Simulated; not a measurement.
System: WN₂, space group P6_3/mmc (No. 194).

The given structure:
```yaml
crystal:
  lattice:
    - [2.90884, 0.00000, 0.00000]
    - [-1.45442, 2.51913, 0.00000]
    - [0.00000, 0.00000, 7.74195]
  atoms:
    - { symbol: N, position: [0.00000, 0.00000, 0.90957] }
    - { symbol: N, position: [0.00000, 0.00000, 0.09043] }
    - { symbol: N, position: [0.00000, 0.00000, 0.40957] }
    - { symbol: N, position: [0.00000, 0.00000, 0.59043] }
    - { symbol: W, position: [0.33333, 0.66667, 0.75000] }
    - { symbol: W, position: [0.66667, 0.33333, 0.25000] }
```

How it was computed, with an electronic-structure code: plane-wave density functional theory, PAW datasets, Gaussian smearing 0.05 eV: equation of state, the given zero-pressure cell scaled in volume with shape and atoms relaxed (as far as symmetry leaves them free). Level: r2SCAN with rVV10, no spin polarisation. The state reached is without moments.

```
                setting    value
exact exchange fraction        0
          fraction rule    fixed
     exchange screening    0 1/Å
            wave cutoff   500 eV
                 k mesh  10×10×4
```

V(given) is 9.46 Å³/atom.

Predict the energy above the given cell and pressure against V/V(given). The V/V(given) takes the values 0.96, 0.98, 1.00, 1.02, 1.04.

The energy above the given cell is 18.97 meV/atom at V/V(given) 0.96 and 16.46 meV/atom at 1.04; the lowest computed point is at V/V(given) 1.00 (0.00 meV/atom), and no other minimum shows among the points. The pressure falls from 16.65 GPa at V/V(given) 0.96 to −13.47 GPa at 1.04, and changes sign near 1.00. The bulk modulus is 374 GPa. The bulk modulus pressure slope is 4.24.

```
V/V(given)  energy above the given cell (meV/atom)  pressure (GPa)
      0.96                                   18.97           16.65
      0.98                                    4.58            7.90
      1.00                                    0.00            0.01
      1.02                                    4.25           -7.09
      1.04                                   16.46          -13.47
```

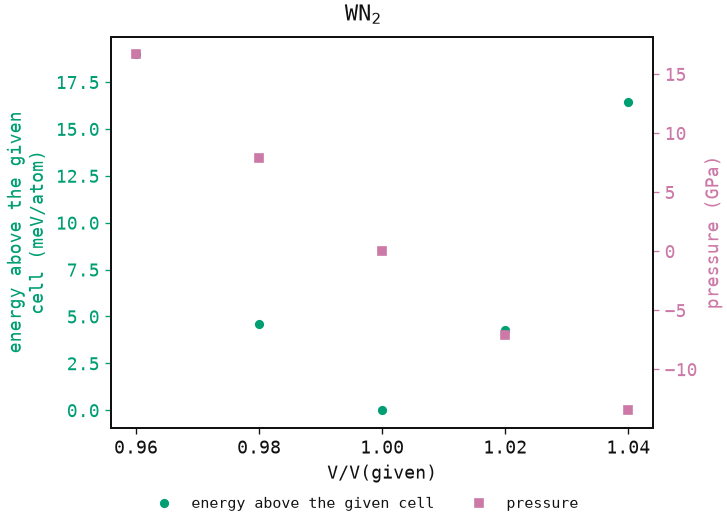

Caveats: no spin-orbit coupling, which matters for these elements.

Time and hardware: 5 of the runs behind this (inputs of 6 atoms) needed 14 to 17 s of wall time each (median 16 s), on 4 threads of Arm Neoverse V1. Launch command: `dft run input.yaml --threads 4 --pin off --max-ram 8192MiB --backend cpu --events-out ev --progress --plain --runs-dir out`. The hosts were shared, so the times are rough. The program was a development build.
